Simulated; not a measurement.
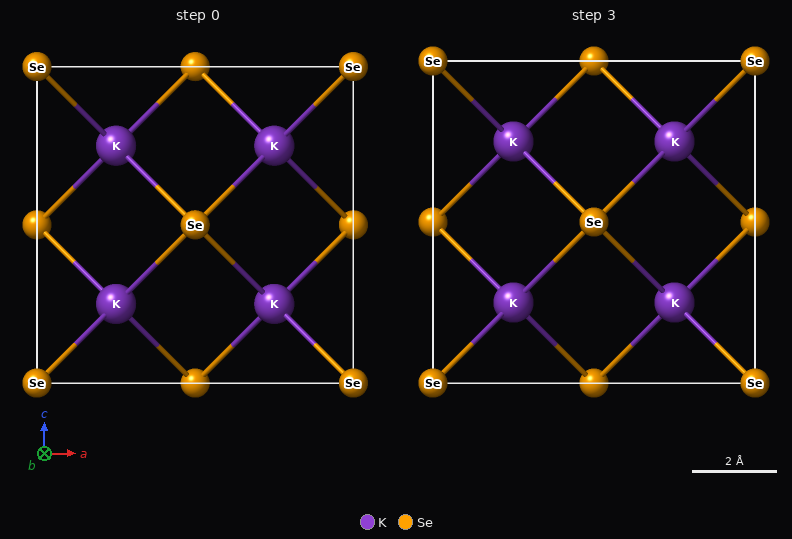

The structure of solid K2Se (a generated structure, set up in Fm-3m) before (left) and after (right) a relaxation, at one scale.

A ball-and-stick model of the conventional cell (4 times the calculation's cell), seen along the b axis. Lengths and directions refer to the drawn axes.

Case: Na → K on all its sites, cell and atoms relaxed.

All numbers below come from DFT PBE, scalar-relativistic, plane waves, PAW. Settings: plane-wave cutoff 420 eV; k-point mesh 6 × 6 × 6; occupations gaussian; smearing width 0.02 eV; no spin polarisation; cell and atoms relaxed; force threshold 0.01 eV/Å; at most 60 steps.

**What changed between the two?**

No atom moves by more than 0.005 Å relative to the cell. The volume changes by +5.4 %, with a = b = c 7.606 → 7.741 Å (+1.8 %). Some distances before and after: K–Se 3.294 → 3.352 Å. The space group stays Fm-3m (No. 225). The energy falls by 6.0 meV per atom in 2 accepted moves (3 points after the start). All forces vanish by symmetry, so only the cell relaxes. Pressure: 0.98 GPa at the start and 0.04 GPa at the end. The SCF was repeated once at an unchanged geometry on a basis and grid sized afresh for the cell, which shifted the energy by less than 0.05 meV per atom at most.

Run time: the PBE cell relaxation behind this (3 atoms in its input) took 7.7 s of wall time on one thread of Intel Xeon Platinum 8375C (Ice Lake), with a peak memory of 0.51 GiB. Launch command: `dft run input.yaml --threads 1 --pin off --max-ram 2560MiB --backend cpu --events-out ev --progress --plain --runs-dir out`. The host was shared with other jobs. The program was a development build.
